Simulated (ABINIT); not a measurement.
WC: geometry relaxation (part 1 of 4)

WC (P-6m2, 2 atoms in the cell), computed with Kohn-Sham DFT of a periodic cell, revPBE with D3(BJ), JTH PAW PBE v2.0 (ABINIT 10.8.3).

The structure derives from an entry of the Crystallography Open Database. The run did not end well.

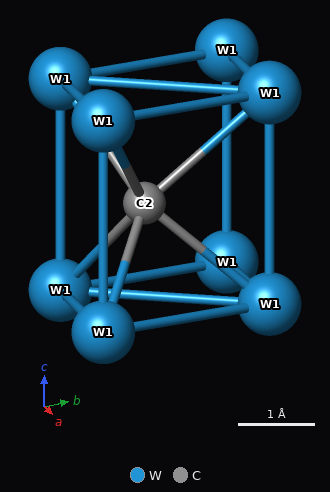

*The input geometry (ball-and-stick view of the cell of the calculation, seen slightly off an axis; atoms are numbered from 1 in the order of the input).*

Near neighbours in the crystal (not all of them lie inside the picture): W has 6 C at 2.20 Å and 8 W at 2.84 to 2.91 Å; C has 6 W at 2.20 Å.

### The input
```
# Pseudopotentials
pp_dirpath "./"
pseudos "W.GGA_PBE-JTH.xml, C.GGA_PBE-JTH.xml"

# Structure
acell 5.4924889812 5.4924889812 5.3603971251
rprim
     1.0000000000     0.0000000000     0.0000000000
    -0.5000000000     0.8660254038     0.0000000000
     0.0000000000     0.0000000000     1.0000000000
ntypat 2
znucl 74 6
natom 2
typat 1 2
xred
     0.0000000000     0.0000000000     0.0000000000
     0.6666666667     0.3333333333     0.5000000000
chkprim 0
chksymtnons 0
tolsym 1.0e-6

# Plane-wave basis
ecut 20.0
pawecutdg 40.0

# k points
kptopt 1
ngkpt 10 10 9
nshiftk 1
shiftk 0.0 0.0 0.0

# Exchange and correlation
ixc 14
vdw_xc 7

# Bands and occupations
nband 13
occopt 3
tsmear 0.05 eV

# SCF cycle
nstep 100
tolvrs 1.0e-9

# Output
iomode 3
prtwf 0
prtden 0
prteig 0
prtebands 0
enunit 1

# Relaxation
ionmov 22
ntime 60
tolmxf 5.0e-5
optcell 2
dilatmx 1.08
ecutsm 0.5
strtarget 3*-1.699465e-04 3*0.0
```

Hardware: 1 thread of Arm Neoverse V2, 24 GiB of memory available, shared host.

Command:
```bash
abinit run.abi > log 2>&1
```

### What the program printed
```
.Version 10.8.3 of ABINIT
 Symmetries : space group P-6 m 2 (#187); Bravais hP (primitive hexag.)
================================================================================
 Values of the parameters that define the memory need of the present run
     intxc =       0    ionmov =      22      iscf =      17    lmnmax =      18
     lnmax =       6     mgfft =      24  mpssoang =       3    mqgrid =    3001
     natom =       2  nloc_mem =       2    nspden =       1   nspinor =       1
    nsppol =       1      nsym =      12    n1xccc =       1    ntypat =       2
    occopt =       3   xclevel =       2
       mpw =         771          nfft =       13824          nkpt =          70
 PAW method is used; the additional fine FFT grid is defined by:
   mgfftf=        36    nfftf =     46656
================================================================================
================================================================================

--------------------------------------------------------------------------------
------------- Echo of variables that govern the present computation ------------
--------------------------------------------------------------------------------
 -outvars: echo values of preprocessed input variables --------
            acell      5.4924889812E+00  5.4924889812E+00  5.3603971251E+00 Bohr
              amu      1.83850000E+02  1.20110000E+01
          chkprim           0
      chksymtnons           0
          dilatmx      1.08000000E+00
             ecut      2.00000000E+01 Hartree
           ecutsm      5.00000000E-01 Hartree
           enunit           1
           ionmov          22
                       outvar_i_n : Printing only first  50 k-points.
              ixc          14
                       outvar_i_n : Printing only first  50 k-points.
         kptrlatt       10    0    0      0   10    0      0    0    9
          kptrlen      4.82435741E+01
            natom           2
            nband          13
            ngfft          24      24      24
          ngfftdg          36      36      36
             nkpt          70
            nstep         100
             nsym          12
            ntime          60
           ntypat           2
                       prtocc : prtvol=0, do not print more k-points.
           occopt           3
          optcell           2
        pawecutdg      4.00000000E+01 Hartree
         pawxcdev           0
           prtden           0
        prtebands           0
           prteig           0
            prtwf           0
            rprim      1.0000000000E+00  0.0000000000E+00  0.0000000000E+00
                      -5.0000000000E-01  8.6602540380E-01  0.0000000000E+00
                       0.0000000000E+00  0.0000000000E+00  1.0000000000E+00
          spgroup         187
        strtarget     -1.69946500E-04 -1.69946500E-04 -1.69946500E-04
                       0.00000000E+00  0.00000000E+00  0.00000000E+00
           tolsym      1.00000000E-06
           tolvrs      1.00000000E-09
           tsmear      1.83746611E-03 Hartree
            typat      1  2
           useylm           1
           vdw_xc           7
                       outvars : Printing only first  50 k-points.
           xangst      0.0000000000E+00  0.0000000000E+00  0.0000000000E+00
                       1.4532499990E+00  8.3903427814E-01  1.4182999990E+00
            xcart      0.0000000000E+00  0.0000000000E+00  0.0000000000E+00
                       2.7462444906E+00  1.5855449959E+00  2.6801985626E+00
             xred      0.0000000000E+00  0.0000000000E+00  0.0000000000E+00
                       6.6666666667E-01  3.3333333333E-01  5.0000000000E-01
            znucl       74.00000    6.00000

================================================================================

 chkinp: Checking input parameters for consistency.

================================================================================
== DATASET  1 ==================================================================

--- !DatasetInfo
iteration_state: {dtset: 1, }
dimensions: {natom: 2, nkpt: 70, mband: 13, nsppol: 1, nspinor: 1, nspden: 1, mpw: 771, }
cutoff_energies: {ecut:  20.0, pawecutdg:  40.0, }
electrons: {nelect:   1.80000000E+01, charge:   0.00000000E+00, occopt:   3.00000000E+00, tsmear:   1.83746611E-03, }
meta: {optdriver: 0, ionmov: 22, optcell: 2, iscf: 17, paral_kgb: 0, }
...

 Exchange-correlation functional for the present dataset will be:
  GGA: revPBE functional - ixc=14
  Zhang and Yang, PRL 80, 890 (1998)

 Real(R)+Recip(G) space primitive vectors, cartesian coordinates (Bohr,Bohr^-1):
 R(1)=  5.4924890  0.0000000  0.0000000  G(1)=  0.1820668  0.1051163  0.0000000
 R(2)= -2.7462445  4.7566350  0.0000000  G(2)=  0.0000000  0.2102327  0.0000000
 R(3)=  0.0000000  0.0000000  5.3603971  G(3)=  0.0000000  0.0000000  0.1865533
 Unit cell volume ucvol=  1.4004448E+02 bohr^3
 Angles (23,13,12)=  9.00000000E+01  9.00000000E+01  1.20000000E+02 degrees

 Coarse grid specifications (used for wave-functions):

 getcut: wavevector=  0.0000  0.0000  0.0000  ngfft=  24  24  24
         ecut(hartree)=     23.328   => boxcut(ratio)=   2.00973

 Fine grid specifications (used for densities):

 getcut: wavevector=  0.0000  0.0000  0.0000  ngfft=  36  36  36
         ecut(hartree)=     46.656   => boxcut(ratio)=   2.13164

--- Pseudopotential description ------------------------------------------------
- pspini: atom type   1  psp file is ./W.GGA_PBE-JTH.xml
 Pseudopotential format is: paw10
 basis_size (lnmax)=  6 (lmn_size= 18), orbitals=   0   0   1   1   2   2
 Spheres core radius: rc_sph= 2.41188978
 Shapefunction is BESSEL type: shapef(r,l)=aa(1,l)*jl(q(1,l)*r)+aa(2,l)*jl(q(2,l)*r)
 Radius for shape functions =  2.10354610
 Compensation charge density is not taken into account in XC energy/potential

- pspini: atom type   2  psp file is ./C.GGA_PBE-JTH.xml
 Pseudopotential format is: paw10
 basis_size (lnmax)=  4 (lmn_size=  8), orbitals=   0   0   1   1
 Spheres core radius: rc_sph= 1.50736703
 Shapefunction is SIN type: shapef(r)=[sin(pi*r/rshp)/(pi*r/rshp)]**2
 Radius for shape functions =  1.30052589
 Compensation charge density is not taken into account in XC energy/potential

   9.26042540E+02                                ecore*ucvol(ha*bohr**3)
--------------------------------------------------------------------------------

================================================================================

=== [ionmov=22] Limited-memory Broyden-Fletcher-Goldfarb-Shanno method
================================================================================

--- Iteration: ( 1/60) Internal Cycle: (1/1)
--------------------------------------------------------------------------------

---SELF-CONSISTENT-FIELD CONVERGENCE--------------------------------------------

--- !BeginCycle
iteration_state: {dtset: 1, itime: 1, icycle: 1, }
solver: {iscf: 17, nstep: 100, nline: 4, wfoptalg: 10, }
tolerances: {tolvrs: 1.00E-09, }
...

     iter   Etot(hartree)      deltaE(h)  residm     nres2
 ETOT  1  -72.378213967425    -7.238E+01 1.511E+01 1.007E+01
 ETOT  2  -74.786522734952    -2.408E+00 7.678E-02 1.034E+01
 ETOT  3  -74.760599496899     2.592E-02 2.103E-02 1.684E+00
 ETOT  4  -74.758909523661     1.690E-03 8.445E-03 5.783E-01
 ETOT  5  -74.757473274414     1.436E-03 2.552E-02 4.237E-02
 ETOT  6  -74.757571103090    -9.783E-05 2.305E-03 4.812E-03
 ETOT  7  -74.757591703202    -2.060E-05 1.465E-04 9.134E-04
 ETOT  8  -74.757589653480     2.050E-06 2.720E-04 1.551E-05
 ETOT  9  -74.757589783005    -1.295E-07 6.103E-05 1.066E-06
 ETOT 10  -74.757589794578    -1.157E-08 1.021E-04 1.490E-06
 ETOT 11  -74.757589790481     4.096E-09 2.379E-05 1.170E-07
 ETOT 12  -74.757589790198     2.828E-10 3.935E-05 8.694E-09
 ETOT 13  -74.757589790231    -3.298E-11 2.053E-05 1.376E-09
 ETOT 14  -74.757589790237    -5.414E-12 1.545E-05 1.343E-09
 ETOT 15  -74.757589790234     2.899E-12 1.746E-05 2.222E-12

 At SCF step   15       nres2   =  2.22E-12 < tolvrs=  1.00E-09 =>converged.

 Cartesian components of stress tensor (hartree/bohr^3)
  sigma(1 1)=  1.42733046E-04  sigma(3 2)=  0.00000000E+00
  sigma(2 2)=  1.42733044E-04  sigma(3 1)=  0.00000000E+00
  sigma(3 3)=  1.37096189E-04  sigma(2 1)=  0.00000000E+00

--- !ResultsGS
iteration_state: {dtset: 1, itime: 1, icycle: 1, }
comment   : Summary of ground state results
lattice_vectors:
- [  5.4924890,   0.0000000,   0.0000000, ]
- [ -2.7462445,   4.7566350,   0.0000000, ]
- [  0.0000000,   0.0000000,   5.3603971, ]
lattice_lengths: [   5.49249,    5.49249,    5.36040, ]
lattice_angles: [ 90.000,  90.000, 120.000, ] # degrees, (23, 13, 12)
lattice_volume:   1.4004448E+02
convergence: {deltae:  2.899E-12, res2:  2.222E-12, residm:  1.746E-05, diffor: null, }
etotal    :  -7.47575898E+01
entropy   :   0.00000000E+00
fermie    :   3.68954119E-01
cartesian_stress_tensor: # hartree/bohr^3
- [  1.42733046E-04,   0.00000000E+00,   0.00000000E+00, ]
- [  0.00000000E+00,   1.42733044E-04,   0.00000000E+00, ]
- [  0.00000000E+00,   0.00000000E+00,   1.37096189E-04, ]
pressure_GPa:  -4.1441E+00
xred      :
- [  0.0000E+00,   0.0000E+00,   0.0000E+00,  W]
- [  6.6667E-01,   3.3333E-01,   5.0000E-01,  C]
cartesian_forces: # hartree/bohr
- [ -0.00000000E+00,  -0.00000000E+00,  -0.00000000E+00, ]
- [ -0.00000000E+00,  -0.00000000E+00,  -0.00000000E+00, ]
force_length_stats: {min:   0.00000000E+00, max:   0.00000000E+00, mean:   0.00000000E+00, }
...

 Integrated electronic density in atomic spheres:
 ------------------------------------------------
 Atom  Sphere_radius  Integrated_density
    1        2.41189         11.87331961
    2        1.50737          2.46732501

---OUTPUT-----------------------------------------------------------------------

 Cartesian coordinates (xcart) [bohr]
  0.00000000000000E+00  0.00000000000000E+00  0.00000000000000E+00
  2.74624449060000E+00  1.58554499593693E+00  2.68019856255000E+00
 Reduced coordinates (xred)
  0.00000000000000E+00  0.00000000000000E+00  0.00000000000000E+00
  6.66666666666667E-01  3.33333333333333E-01  5.00000000000000E-01
 Cartesian forces (fcart) [Ha/bohr]; max,rms= 0.00000E+00 0.00000E+00 (free atoms)
 -0.00000000000000E+00 -0.00000000000000E+00 -0.00000000000000E+00
 -0.00000000000000E+00 -0.00000000000000E+00 -0.00000000000000E+00
 Gradient of E wrt nuclear positions in reduced coordinates (gred)
  0.00000000000000E+00 -0.00000000000000E+00  0.00000000000000E+00
  0.00000000000000E+00 -0.00000000000000E+00  0.00000000000000E+00
 Scale of Primitive Cell (acell) [bohr]
  5.49248898120000E+00  5.49248898120000E+00  5.36039712510000E+00
 Real space primitive translations (rprimd) [bohr]
  5.49248898120000E+00  0.00000000000000E+00  0.00000000000000E+00
 -2.74624449060000E+00  4.75663498781078E+00  0.00000000000000E+00
  0.00000000000000E+00  0.00000000000000E+00  5.36039712510000E+00
 Unitary Cell Volume (ucvol) [Bohr^3]=  1.40044476980777E+02
 Angles (23,13,12)= [degrees]
  9.00000000000000E+01  9.00000000000000E+01  1.19999999999554E+02
 Lengths [Bohr]
  5.49248898120000E+00  5.49248898127402E+00  5.36039712510000E+00
 Stress tensor in cartesian coordinates (strten) [Ha/bohr^3]
  1.42733046076558E-04  0.00000000000000E+00  0.00000000000000E+00
  0.00000000000000E+00  1.42733044374559E-04  0.00000000000000E+00
  0.00000000000000E+00  0.00000000000000E+00  1.37096188638004E-04
 Total energy (etotal) [Ha]= -7.47575897902339E+01

--- Iteration: ( 2/60) Internal Cycle: (1/1)
--------------------------------------------------------------------------------

---SELF-CONSISTENT-FIELD CONVERGENCE--------------------------------------------

--- !BeginCycle
iteration_state: {dtset: 1, itime: 2, icycle: 1, }
solver: {iscf: 17, nstep: 100, nline: 4, wfoptalg: 10, }
tolerances: {tolvrs: 1.00E-09, }
...

     iter   Etot(hartree)      deltaE(h)  residm     nres2
 ETOT  1  -74.761374852021    -7.476E+01 3.277E+01 2.284E+00
 ETOT  2  -74.757979890688     3.395E-03 5.332E-02 4.601E-01
 ETOT  3  -74.757395945277     5.839E-04 1.019E-03 3.341E-02
 ETOT  4  -74.757375231021     2.071E-05 3.903E-04 3.188E-03
 ETOT  5  -74.757382101287    -6.870E-06 8.578E-05 1.938E-04
 ETOT  6  -74.757382141982    -4.070E-08 1.406E-05 6.852E-06
 ETOT  7  -74.757382175430    -3.345E-08 2.109E-05 6.857E-07
 ETOT  8  -74.757382174791     6.392E-10 8.309E-06 2.582E-08
 ETOT  9  -74.757382174815    -2.422E-11 2.082E-05 7.618E-10

 At SCF step    9       nres2   =  7.62E-10 < tolvrs=  1.00E-09 =>converged.

 Cartesian components of stress tensor (hartree/bohr^3)
  sigma(1 1)= -2.35406215E-04  sigma(3 2)=  0.00000000E+00
  sigma(2 2)= -2.35406217E-04  sigma(3 1)=  0.00000000E+00
  sigma(3 3)= -2.98670879E-04  sigma(2 1)=  0.00000000E+00

--- !ResultsGS
iteration_state: {dtset: 1, itime: 2, icycle: 1, }
comment   : Summary of ground state results
lattice_vectors:
- [  5.4409673,   0.0000000,   0.0000000, ]
- [ -2.7204837,   4.7120159,   0.0000000, ]
- [  0.0000000,   0.0000000,   5.3110210, ]
lattice_lengths: [   5.44097,    5.44097,    5.31102, ]
lattice_angles: [ 90.000,  90.000, 120.000, ] # degrees, (23, 13, 12)
lattice_volume:   1.3616356E+02
convergence: {deltae: -2.422E-11, res2:  7.618E-10, residm:  2.082E-05, diffor: null, }
etotal    :  -7.47573822E+01
entropy   :   0.00000000E+00
fermie    :   3.82285716E-01
cartesian_stress_tensor: # hartree/bohr^3
- [ -2.35406215E-04,   0.00000000E+00,   0.00000000E+00, ]
- [  0.00000000E+00,  -2.35406217E-04,   0.00000000E+00, ]
- [  0.00000000E+00,   0.00000000E+00,  -2.98670879E-04, ]
pressure_GPa:   7.5463E+00
xred      :
- [  0.0000E+00,   0.0000E+00,   0.0000E+00,  W]
- [  6.6667E-01,   3.3333E-01,   5.0000E-01,  C]
cartesian_forces: # hartree/bohr
- [ -3.71162663E-28,   2.14290863E-28,  -0.00000000E+00, ]
- [  3.71162663E-28,  -2.14290863E-28,  -0.00000000E+00, ]
force_length_stats: {min:   4.28581727E-28, max:   4.28581727E-28, mean:   4.28581727E-28, }
...

 Integrated electronic density in atomic spheres:
 ------------------------------------------------
 Atom  Sphere_radius  Integrated_density
    1        2.41189         11.96699970
    2        1.50737          2.50832910

---OUTPUT-----------------------------------------------------------------------

 Cartesian coordinates (xcart) [bohr]
  0.00000000000000E+00  0.00000000000000E+00  0.00000000000000E+00
  2.72048365624803E+00  1.57067197128900E+00  2.65551050136813E+00
 Reduced coordinates (xred)
  0.00000000000000E+00  0.00000000000000E+00  0.00000000000000E+00
  6.66666666666667E-01  3.33333333333333E-01  5.00000000000000E-01
 Cartesian forces (fcart) [Ha/bohr]; max,rms= 3.71163E-28 2.47442E-28 (free atoms)
 -3.71162663066863E-28  2.14290863430941E-28 -0.00000000000000E+00
  3.71162663066863E-28 -2.14290863430941E-28 -0.00000000000000E+00
 Gradient of E wrt nuclear positions in reduced coordinates (gred)
  2.01948391736579E-27 -2.01948391736579E-27 -0.00000000000000E+00
 -2.01948391736579E-27  2.01948391736579E-27 -0.00000000000000E+00
 Scale of Primitive Cell (acell) [bohr]
  5.44096731249606E+00  5.44096731256939E+00  5.31102100273626E+00
 Real space primitive translations (rprimd) [bohr]
  5.44096731249606E+00  0.00000000000000E+00  0.00000000000000E+00
 -2.72048365624803E+00  4.71201591386700E+00  0.00000000000000E+00
  0.00000000000000E+00  0.00000000000000E+00  5.31102100273626E+00
 Unitary Cell Volume (ucvol) [Bohr^3]=  1.36163555822316E+02
 Angles (23,13,12)= [degrees]
  9.00000000000000E+01  9.00000000000000E+01  1.19999999999554E+02
 Lengths [Bohr]
  5.44096731249606E+00  5.44096731256939E+00  5.31102100273626E+00
 Stress tensor in cartesian coordinates (strten) [Ha/bohr^3]
 -2.35406215494893E-04  0.00000000000000E+00  0.00000000000000E+00
  0.00000000000000E+00 -2.35406217281429E-04  0.00000000000000E+00
  0.00000000000000E+00  0.00000000000000E+00 -2.98670879184358E-04
 Total energy (etotal) [Ha]= -7.47573821748154E+01

 Difference of energy with previous step (new-old):
           Absolute (Ha)= 2.07615E-04
           Relative     = 2.77719E-06

--- Iteration: ( 3/60) Internal Cycle: (1/1)
--------------------------------------------------------------------------------

---SELF-CONSISTENT-FIELD CONVERGENCE--------------------------------------------

--- !BeginCycle
iteration_state: {dtset: 1, itime: 3, icycle: 1, }
solver: {iscf: 17, nstep: 100, nline: 4, wfoptalg: 10, }
tolerances: {tolvrs: 1.00E-09, }
...
```

The revPBE+D3(BJ) cell relaxation behind this (2 atoms in its input) lasted 2.1 min of wall time on one thread of Arm Neoverse V2. The machine was shared, so the time is rough.
